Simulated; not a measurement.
# Calculations on ZrOs

## 1. Vibrations

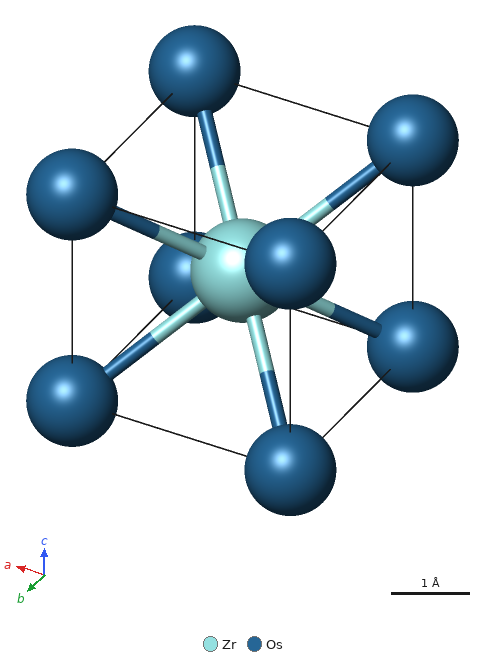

Phonons of solid ZrOs relaxed at 2 GPa, space group Pm-3m (No. 221), at the zone centre. A ball-and-stick model of the cell of the calculation, seen from a free direction.

These are results of DFT PBEsol, scalar-relativistic, plane waves, PAW, not measurements.

Input file:
```yaml
crystal:
  lattice:
    - [3.2374327569, 0.0, 0.0]
    - [0.0, 3.2374327569, 0.0]
    - [0.0, 0.0, 3.2374327569]
  atoms:
    - { symbol: Zr, position: [0.5, 0.5, 0.5] }
    - { symbol: Os, position: [0.0, 0.0, 0.0] }
basis:
  ecutwfc: 420
kpoints:
  mp_grid: { grid: [14, 14, 14] }
hamiltonian:
  xc: pbesol
scf:
  occupations: { method: fermi_dirac, width: 0.15 }
output:
  eigenvalues: true
phonons:
  method: dfpt
  eigenvectors: true
```

Run as
```bash
dft run input.yaml --threads 1 --pin off --max-ram 3072MiB --backend cpu --events-out ev --progress --plain --runs-dir out
```

The frequencies depend somewhat on the k-mesh and the smearing.

> Give the spectrum at this point.

The calculation's cell holds 2 atoms, so there are 3 optical modes, in 1 level. The optical modes span T₁u. No level is unstable.

```
level  symmetry  frequency (cm⁻¹)         activity
    1       T₁u               189  infrared-active
```

In this calculation the crystal has no gap, so free carriers would screen its infrared response.

The modes drawn as arrows (one member of each degenerate set):

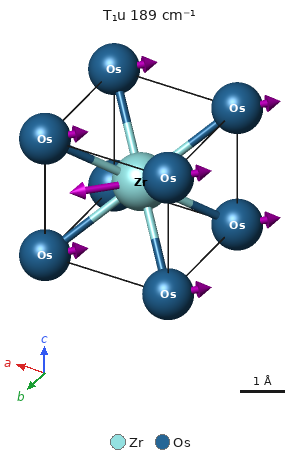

## 2. Vibrations

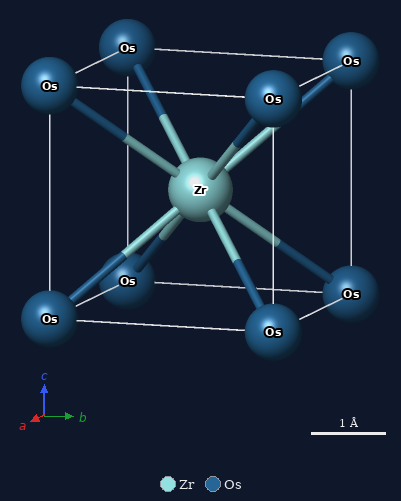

Lattice vibrations of a crystal of ZrOs relaxed at 6 GPa, at the zone centre. A ball-and-stick model of the cell of the calculation, seen slightly off an axis.

Theory: DFT PBEsol, scalar-relativistic, plane waves, PAW. Settings: plane-wave cutoff 420 eV; k-point mesh 14 × 14 × 14; occupations fermi dirac; smearing width 0.15 eV; target pressure 6 GPa; no spin polarisation.

The frequencies depend somewhat on the k-mesh and the smearing.

Which optical modes does it have, at what frequencies, and is it stable there?

Answer. The calculation's cell holds 2 atoms, so there are 3 optical modes, in 1 level. The optical modes span T₁u. No level is unstable.

```
level  symmetry  frequency (cm⁻¹)         activity
    1       T₁u               196  infrared-active
```

In this calculation the crystal has no gap, so free carriers would screen its infrared response.

The modes drawn as arrows (one member of each degenerate set):

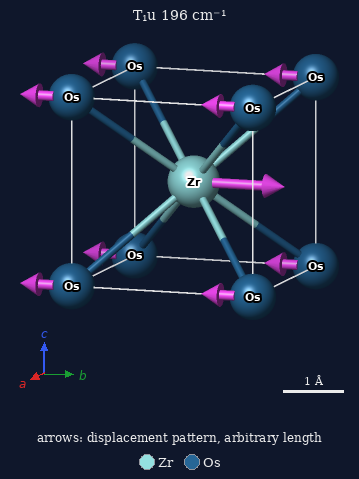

## 3. One mode

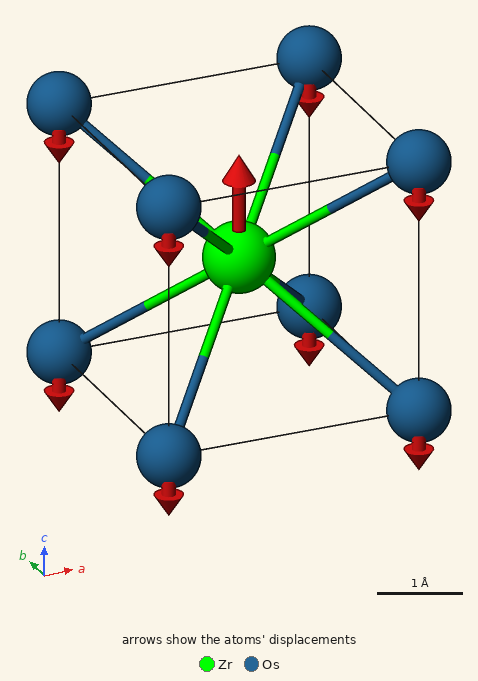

One vibrational mode of solid ZrOs at the zone centre. The red arrows are the displacements of the atoms (eigenvector over the root of the mass), of arbitrary overall length and sign. The picture is a ball-and-stick view of the cell of the calculation, seen from a free direction.

Level of theory: DFT PBEsol, scalar-relativistic, plane waves, PAW. (plane-wave cutoff 420 eV; k-point mesh 14 × 14 × 14; occupations fermi dirac; smearing width 0.15 eV; no spin polarisation)

The frequencies depend somewhat on the k-mesh and the smearing.

> What mode is this, and where does it lie in the spectrum?

This is the T₁u mode (triply degenerate; one member of the set is drawn) at 185 cm⁻¹, the only optical level, infrared-active by symmetry. The Zr sublattice moves against the Os sublattice, along c; the kinetic energy is shared as Zr 68 %, Os 32 %. In this calculation the crystal has no gap, so free carriers would screen its infrared response.

## 4. Softest mode

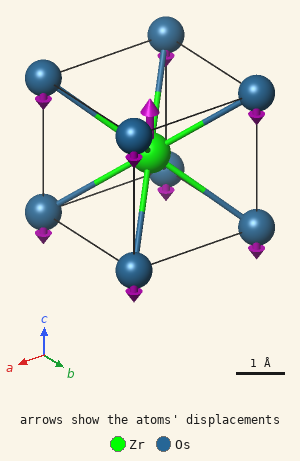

The lowest optical mode of solid ZrOs at 0.98 times its rest volume, space group Pm-3m (No. 221), at the zone centre. Displacements are drawn as purple arrows; their common scale and sign are arbitrary. Style: ball-and-stick. Shown: the cell of the calculation, from a free direction.

The calculation used DFT PBEsol, scalar-relativistic, plane waves, PAW.

Input file:
```yaml
crystal:
  lattice:
    - [3.2250990213, 0.0, 0.0]
    - [0.0, 3.2250990213, 0.0]
    - [0.0, 0.0, 3.2250990213]
  atoms:
    - { symbol: Zr, position: [0.5, 0.5, 0.5] }
    - { symbol: Os, position: [0.0, 0.0, 0.0] }
basis:
  ecutwfc: 420
kpoints:
  mp_grid: { grid: [14, 14, 14] }
hamiltonian:
  xc: pbesol
scf:
  occupations: { method: fermi_dirac, width: 0.15 }
output:
  eigenvalues: true
phonons:
  method: dfpt
  eigenvectors: true
```

Run as
```bash
dft run input.yaml --threads 1 --pin off --max-ram 3072MiB --backend cpu --events-out ev --progress --plain --runs-dir out
```

The frequencies depend somewhat on the k-mesh and the smearing.

### Is the structure stable against all modes at this point?

Yes: this softest mode has a real frequency, and so have all others here. That speaks for this wave vector alone: the rest of the zone isn't judged here. This is the T₁u mode (triply degenerate; one member of the set is drawn) at 194 cm⁻¹, the only optical level, infrared-active by symmetry. The Zr sublattice moves against the Os sublattice, along c; the kinetic energy is shared as Zr 68 %, Os 32 %. In this calculation the crystal has no gap, so free carriers would screen its infrared response.

## 5. Softest mode

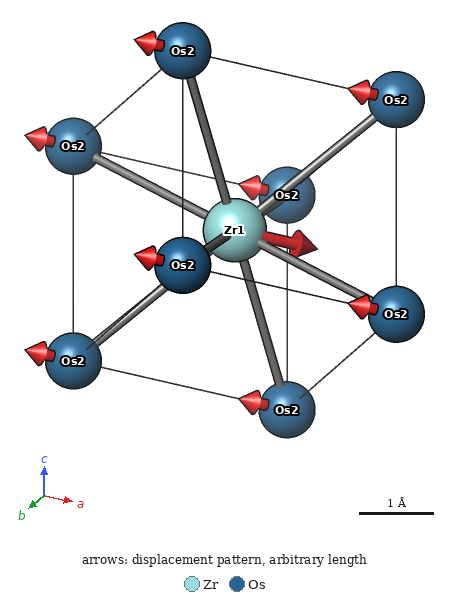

The lowest optical mode of solid ZrOs at 1.02 times its rest volume, space group Pm-3m (No. 221), at the zone centre. The red arrows give the relative displacements of the atoms. The picture is a ball-and-stick view of the cell of the calculation, seen from a free direction.

All numbers below come from DFT PBEsol, scalar-relativistic, plane waves, PAW.

The input:
```yaml
crystal:
  lattice:
    - [3.2683941073, 0.0, 0.0]
    - [0.0, 3.2683941073, 0.0]
    - [0.0, 0.0, 3.2683941073]
  atoms:
    - { symbol: Zr, position: [0.5, 0.5, 0.5] }
    - { symbol: Os, position: [0.0, 0.0, 0.0] }
basis:
  ecutwfc: 420
kpoints:
  mp_grid: { grid: [14, 14, 14] }
hamiltonian:
  xc: pbesol
scf:
  occupations: { method: fermi_dirac, width: 0.15 }
output:
  eigenvalues: true
phonons:
  method: dfpt
  eigenvectors: true
```

Run as
```bash
dft run input.yaml --threads 1 --pin off --max-ram 3072MiB --backend cpu --events-out ev --progress --plain --runs-dir out
```

The frequencies depend somewhat on the k-mesh and the smearing.

### Is this crystal at a minimum with respect to the drawn distortion?

Yes: this softest mode has a real frequency, and so have all others here. That speaks for this wave vector alone: the rest of the zone isn't judged here. This is the T₁u mode (triply degenerate; one member of the set is drawn) at 177 cm⁻¹, the only optical level, infrared-active by symmetry. The Zr sublattice moves against the Os sublattice, along a; the kinetic energy is shared as Zr 68 %, Os 32 %. In this calculation the crystal has no gap, so free carriers would screen its infrared response.

Timing: 5 timed runs behind this (PBEsol phonon) needed 55 to 59 s of wall time each (median 57 s), on one thread of Arm Neoverse V1. The hosts were shared, so the times are rough. The program was a development build.
